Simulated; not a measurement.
# Density-of-states calculation of Sn$_{3}$Pd (part 2 of 2)

Sn$_{3}$Pd (Cmce, 16 atoms in the cell); DFT with r2SCAN, PAW plane waves, no spin polarisation; cutoff 500 eV, 6×6×5 k-mesh, cold smearing of 0.2721 eV. The structure derives from an entry of the Crystallography Open Database.

Geometry of the input (Å; fractional positions):
```
8.6006  3.2392  0.0000
8.6006  -3.2392  0.0000
0.0000  0.0000  -6.5085
Sn 0.4981  0.8390  0.8307
Sn 0.0019  0.6610  0.3307
Sn 0.8390  0.4981  0.1693
Sn 0.6610  0.0019  0.6693
Sn 0.5019  0.1610  0.1693
Sn 0.9981  0.3390  0.6693
Sn 0.1610  0.5019  0.8307
Sn 0.3390  0.9981  0.3307
Pd 0.0854  0.0854  0.0000
Pd 0.4146  0.4146  0.5000
Pd 0.9146  0.9146  0.0000
Pd 0.5854  0.5854  0.5000
Sn 0.1601  0.8399  0.6609
Sn 0.3399  0.6601  0.1609
Sn 0.8399  0.1601  0.3391
Sn 0.6601  0.3399  0.8391
```

## Log, continued
```
  k-point 1: bands = ["-74.2541", "-74.2541", "-74.2501", "-74.2501", "-39.1956", "-39.1954", "-39.1899", "-39.1899", "-39.1894", "-39.1891", "-39.1837", "-39.1837", "-39.1258", "-39.1256", "-39.0682", "-39.0682", "-9.2784", "-9.2696", "-9.2269", "-9.1970", "-9.1883", "-9.1858", "-9.1748", "-9.1585", "-9.1582", "-9.1532", "-9.1502", "-9.1390", "-9.1365", "-9.1303", "-9.1213", "-9.1175", "-9.1125", "-9.1102", "-9.0966", "-9.0898", "-9.0810", "-9.0670", "-9.0618", "-9.0594", "-9.0406", "-9.0403", "-9.0233", "-9.0202", "-9.0166", "-9.0138", "-9.0130", "-9.0049", "-9.0038", "-9.0027", "-9.0014", "-8.9891", "-8.9820", "-8.9817", "-8.9777", "-8.9753", "-8.9679", "-8.9544", "-8.9476", "-8.9413", "-8.9318", "-8.9295", "-8.9266", "-8.9245", "-8.9203", "-8.9069", "-8.9043", "-8.9014", "-8.9009", "-8.8996", "-8.8933", "-8.8772", "-8.8714", "-8.8503", "-8.8443", "-8.8259", "1.5861", "3.7865", "3.8302", "3.8889", "5.3628", "5.3659", "5.4389", "5.6403", "5.9065", "6.4934", "6.5056", "7.2717", "7.9075", "7.9790", "8.4182", "8.4186", "8.7855", "8.8762", "9.0243", "9.0559", "9.1086", "9.1899", "9.4328", "9.4726", "9.4962", "9.5089", "9.6192", "9.8366", "9.9182", "10.0026", "10.2164", "10.2587", "10.3559", "10.3860", "10.6131", "10.7549", "11.1779", "11.5251", "11.5275", "11.8136", "12.1682", "12.3052", "12.3490", "12.8320", "12.8732", "13.3373", "13.5997", "14.0103", "14.2335", "14.4035", "14.6994", "15.2650", "16.0225", "16.1522", "16.3577", "16.8543", "17.4264", "17.4597", "17.5107", "17.7480", "18.4037", "18.5129", "18.6367", "18.7965", "19.0562", "19.0911", "19.4266", "19.5965"]
  k-point 2: bands = ["-74.2541", "-74.2541", "-74.2501", "-74.2501", "-39.1955", "-39.1954", "-39.1899", "-39.1899", "-39.1893", "-39.1892", "-39.1837", "-39.1837", "-39.1257", "-39.1256", "-39.0682", "-39.0682", "-9.2799", "-9.2766", "-9.2197", "-9.2094", "-9.1744", "-9.1727", "-9.1667", "-9.1566", "-9.1562", "-9.1545", "-9.1453", "-9.1425", "-9.1372", "-9.1341", "-9.1341", "-9.1264", "-9.1226", "-9.1222", "-9.0931", "-9.0889", "-9.0789", "-9.0732", "-9.0618", "-9.0559", "-9.0532", "-9.0447", "-9.0280", "-9.0266", "-9.0075", "-9.0008", "-9.0008", "-9.0003", "-8.9988", "-8.9980", "-8.9867", "-8.9846", "-8.9844", "-8.9824", "-8.9762", "-8.9742", "-8.9654", "-8.9566", "-8.9506", "-8.9465", "-8.9412", "-8.9395", "-8.9260", "-8.9227", "-8.9189", "-8.9150", "-8.9065", "-8.9064", "-8.8920", "-8.8850", "-8.8816", "-8.8766", "-8.8740", "-8.8651", "-8.8375", "-8.8311", "2.0563", "2.8220", "4.2261", "4.2568", "4.8290", "4.9030", "5.6267", "5.6851", "5.9594", "6.1202", "6.7257", "7.2310", "8.0729", "8.0906", "8.1405", "8.5846", "8.6888", "8.7063", "8.9372", "8.9569", "9.1812", "9.2430", "9.2885", "9.3847", "9.6267", "9.7576", "9.7621", "9.8259", "9.8296", "9.8447", "10.1847", "10.1870", "10.5302", "10.5347", "10.5739", "11.0124", "11.6954", "12.0224", "12.1679", "12.2337", "12.3749", "12.4820", "12.5159", "12.7298", "12.7308", "12.8905", "13.4705", "13.9702", "14.8023", "14.8429", "15.2209", "15.3571", "15.5260", "15.6509", "16.1797", "16.3879", "16.8675", "16.9064", "17.4934", "17.7438", "18.0906", "18.2386", "18.5103", "18.8273", "18.8565", "18.9217", "19.3620", "19.5878"]
  k-point 38: bands = ["-74.2541", "-74.2541", "-74.2501", "-74.2501", "-39.1955", "-39.1954", "-39.1899", "-39.1899", "-39.1893", "-39.1892", "-39.1837", "-39.1837", "-39.1257", "-39.1256", "-39.0682", "-39.0682", "-9.2800", "-9.2770", "-9.2140", "-9.2052", "-9.1754", "-9.1745", "-9.1671", "-9.1578", "-9.1567", "-9.1555", "-9.1505", "-9.1460", "-9.1454", "-9.1376", "-9.1337", "-9.1288", "-9.1100", "-9.1071", "-9.0998", "-9.0918", "-9.0827", "-9.0751", "-9.0672", "-9.0644", "-9.0520", "-9.0485", "-9.0193", "-9.0144", "-9.0064", "-9.0019", "-8.9988", "-8.9982", "-8.9948", "-8.9920", "-8.9884", "-8.9822", "-8.9790", "-8.9789", "-8.9734", "-8.9700", "-8.9680", "-8.9570", "-8.9501", "-8.9480", "-8.9470", "-8.9449", "-8.9326", "-8.9269", "-8.9200", "-8.9167", "-8.9090", "-8.9077", "-8.8915", "-8.8851", "-8.8831", "-8.8789", "-8.8745", "-8.8665", "-8.8315", "-8.8277", "2.4174", "2.8537", "3.1722", "3.5813", "5.2369", "5.6254", "5.9781", "6.1571", "6.3178", "6.4051", "7.0240", "7.1905", "7.6667", "7.8447", "8.0618", "8.4790", "8.7322", "8.8449", "8.8473", "9.0746", "9.0802", "9.1466", "9.3736", "9.4325", "9.4535", "9.4725", "9.5280", "9.5678", "9.6145", "9.6969", "10.0659", "10.4344", "10.5069", "10.6310", "10.8030", "11.0258", "11.0526", "11.0725", "11.1330", "11.1814", "11.4958", "11.7334", "12.8922", "13.4333", "14.1898", "14.8716", "15.0101", "15.3776", "15.5856", "15.6585", "15.6651", "15.9143", "16.0436", "16.2142", "16.3773", "16.5277", "16.6845", "17.1664", "17.3439", "17.5181", "17.5643", "17.6634", "17.8458", "17.9217", "18.1663", "18.2275", "18.4148", "18.6829"]
--- Löwdin populations: 16 sites ---
  site symbol       q [e]
     0     Sn     14.1119
     1     Sn     14.1119
     2     Sn     14.1119
     3     Sn     14.1119
     4     Sn     14.1119
     5     Sn     14.1119
     6     Sn     14.1119
     7     Sn     14.1119
     8     Pd     17.3295
     9     Pd     17.3295
    10     Pd     17.3295
    11     Pd     17.3295
    12     Sn     14.1854
    13     Sn     14.1854
    14     Sn     14.1854
    15     Sn     14.1854
  spilling = 0.004355 (of n_electrons = 240.000000)
--- Bader charges: 16 sites ---
  site symbol  charge [e]  shift [e]
     0     Sn      0.2068     0.0000
     1     Sn      0.2069     0.0000
     2     Sn      0.2068     0.0000
     3     Sn      0.2068     0.0000
     4     Sn      0.2069     0.0000
     5     Sn      0.2069     0.0000
     6     Sn      0.2069     0.0000
     7     Sn      0.2069     0.0000
     8     Pd     -0.7521     0.0000
     9     Pd     -0.7521     0.0000
    10     Pd     -0.7521     0.0000
    11     Pd     -0.7521     0.0000
    12     Sn      0.3384     0.0000
    13     Sn      0.3384     0.0000
    14     Sn      0.3384     0.0000
    15     Sn      0.3384     0.0000
  estimated error of the sums over rays = 7.0e-4 e
```

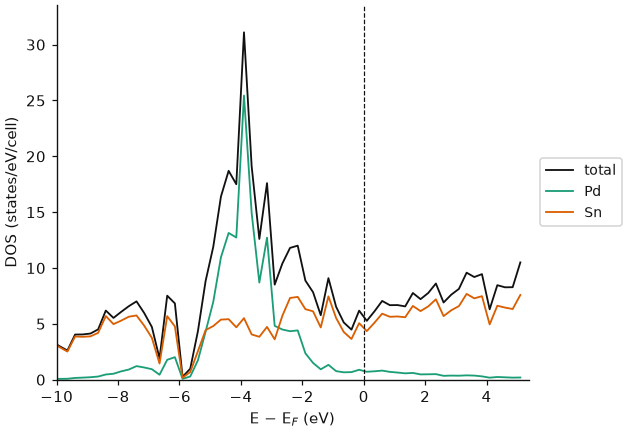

Density of states (projected on Löwdin-orthogonalised atomic shells), with energies from the Fermi level. There are states at the Fermi level: a metal at this level of theory.

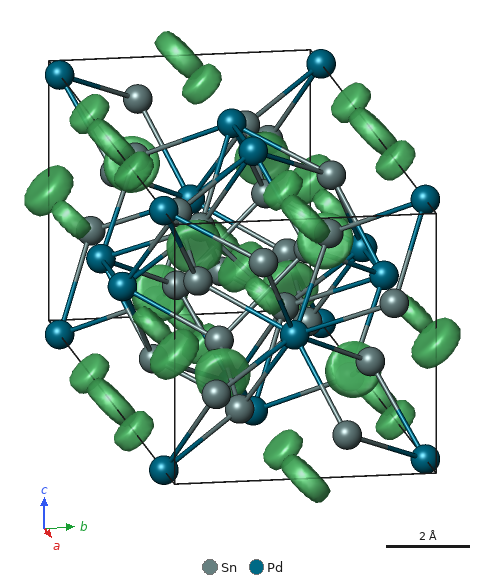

Isosurface of the ELF at 0.5 (green), seen slightly off an axis. Core shells and regions of very low density are left out. Sticks mark near contacts. The outline is the cell set on symmetry axes. Along the contacts the grid gives the following. Sn–Pd (2.80 Å): the ELF is about 0.35 at the midpoint (no localised pair between them). Pd–Pd (2.94 Å): the ELF is about 0.15 at the midpoint; no shared electron pair. Core electrons are frozen (PAW), so the fields are smoothed inside the atomic spheres.

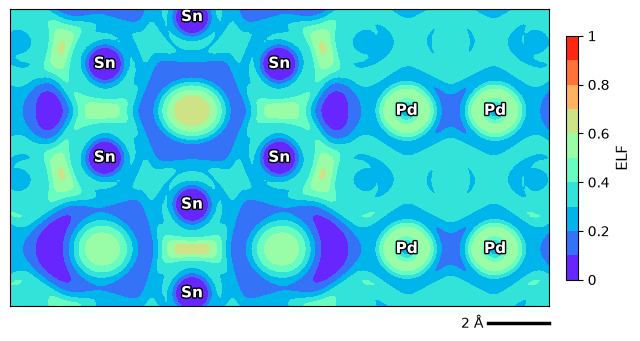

ELF on the (011) plane of the conventional cell. Atoms in the plane: Sn and Pd. Pd–Pd (2.94 Å): the ELF is about 0.15 at the midpoint (no localised pair between them). Sn–Sn (2.95 Å): the ELF peaks at about 0.65 between the atoms. Sn–Sn (3.12 Å): the ELF is about 0.60 at the midpoint (no localised pair between them). The strong features right at Pd lie inside the PAW spheres (semicore, d or f shells) and say nothing about bonding.

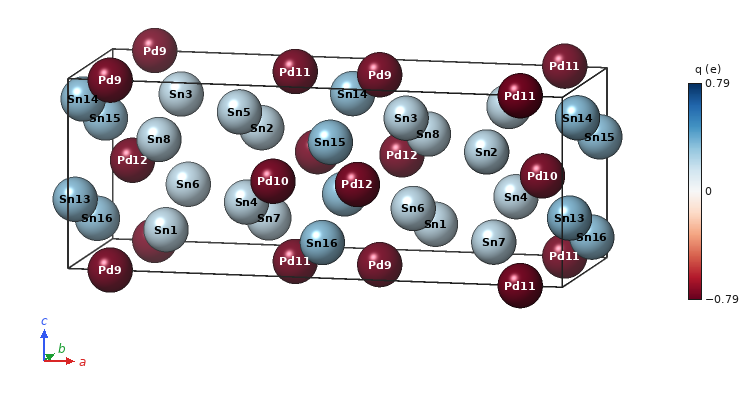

Bader charges, as the colour of each atom (spheres-only view of the cell 2 times as large as that of the calculation, set on its symmetry axes, seen slightly off an axis; atoms are numbered from 1 in the order of the input). By element: Sn +0.21 to +0.34 and Pd −0.75 e.

The run behind this (16 atoms in its input) took 7.5 min of wall time on one thread of Arm Neoverse V2. Launch command: `dft run input.yaml --threads 1 --pin off --max-ram 2560MiB --backend cpu --events-out ev --progress --plain --runs-dir out`. The host was shared with other jobs. The program was a development build.
